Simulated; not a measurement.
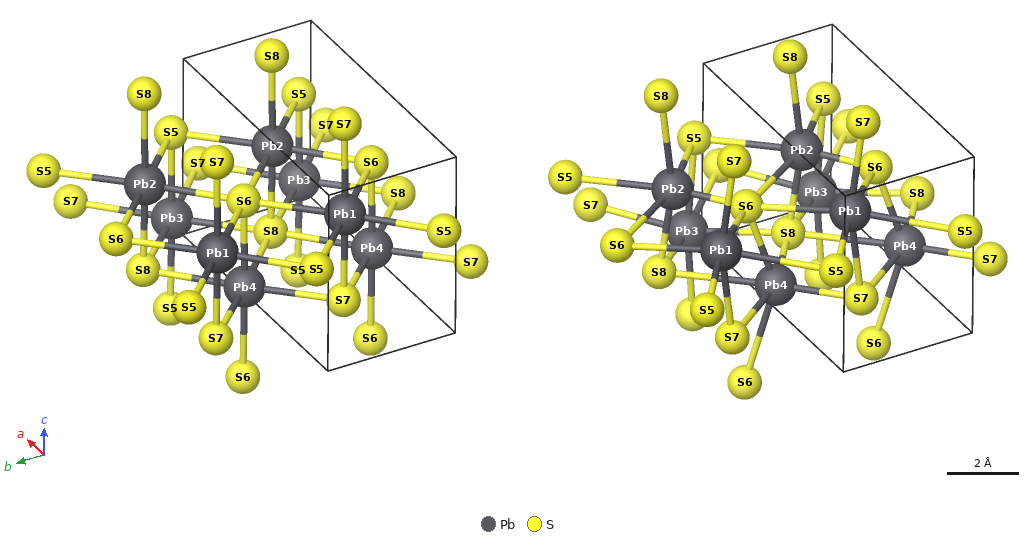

Two geometries of a crystal of PbS (built on the database structure type), drawn at one scale. One is the start of a relaxation, the other its converged end. A ball-and-stick model of the cell of the calculation, repeated 1 × 2 × 1 with one cell outlined, seen from a free direction.

All numbers below come from DFT, PBEsol, plane waves, PAW. Settings: plane-wave cutoff 420 eV; k-point mesh 2 × 4 × 4; occupations fermi dirac; smearing width 0.05 eV; no spin polarisation; cell and atoms relaxed; force threshold 0.01 eV/Å; at most 120 steps.

**Which of the two is the end point?**

The left one is the relaxed one. Case: shaken. After 10 accepted moves (14 points after the start) the energy has fallen by 246 meV per atom. Largest force component: 4.7 eV/Å at the start, 0.0061 eV/Å at the end. The pressure goes from 4.45 to −0.01 GPa. The line search rejected the trial steps at points 4, 6, 8 of the run, counted from 0. The SCF was repeated once at an unchanged geometry on a basis and grid sized afresh for the cell, which shifted the energy by less than 0.05 meV per atom at most. The atom that moves furthest relative to the cell is Pb4 (0.47 Å along +b). By element the largest moves are Pb 0.47 Å, S 0.44 Å. The volume changes by −0.4 %, with a 8.214 → 8.344 Å (+1.6 %), b 4.233 → 4.172 Å (−1.4 %), c 5.945 → 5.912 Å (−0.6 %), β 91.0° → 90.0°, γ 90.6° → 90.0°. Among the contacts that change: Pb2–S6 2.219 → 2.913 Å, Pb4–S7 3.368 → 2.950 Å, Pb1–S5 3.332 → 2.915 Å, Pb4–S8 2.544 → 2.951 Å. Bond angles that change, for instance: Pb2–S6–Pb4 108.2° → 91.8°, S7–Pb3–S8 164.1° → 177.9°, S7–Pb4–S8 104.2° → 90.7°. The space group (tolerance 0.01 Å) goes from P1 (No. 1) to Aem2 (No. 39).

Time and hardware: the PBEsol relaxation behind this (8 atoms in its input) needed 53 s on 4 threads of Arm Neoverse V2, with a peak memory of 0.6 GiB. Command: `dft run input.yaml --threads 4 --pin off --max-ram 4608MiB --backend cpu --events-out ev --progress --plain --runs-dir out`. The host was shared, and the program was a development build.
